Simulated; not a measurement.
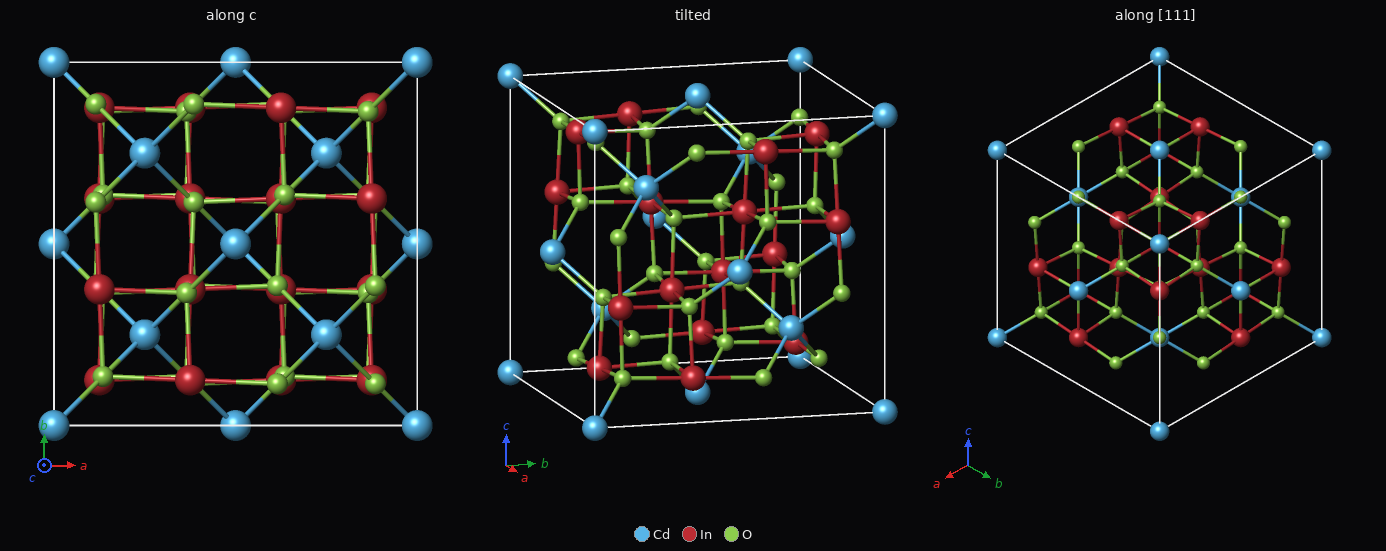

A ball-and-stick rendering, viewed along the c axis, slightly off an axis and along [111]. One conventional unit cell is framed, with atoms on its boundary repeated.

The cell is given by a = 9.166 Å, b = 9.166 Å, c = 9.166 Å, α = 90.00°, β = 90.00°, γ = 90.00°.

The composition is CdIn$_{2}$O$_{4}$.

Question: What kind of lattice is this?

Answer: Face-centred cubic.

Question: Identify the space group.

Answer: Fd-3m (No. 227), with Cd on 8a, In on 16d and O on 32e.

Question: Identify the structure type.

Answer: Spinel.

Question: What is the coordination of Cd?

Answer: Four O in a tetrahedral arrangement at about 2.1 Å.

The initial geometry was a structure as deposited in the Crystallography Open Database. Earlier steps of the study may have refined or changed the cell and positions. The program was used for an electronic-structure calculation on it.

At this level of theory the cell isn't at rest (compressed, at 6 GPa), so its distances can differ from those at equilibrium, the more so the softer the solid.

Run time: the run behind this (14 atoms in its input) took 20 s on one thread of Intel Xeon Platinum 8259CL (Skylake/Cascade Lake), with a peak memory of 0.67 GiB. The host was shared, so the time is rough. The program was a development build.
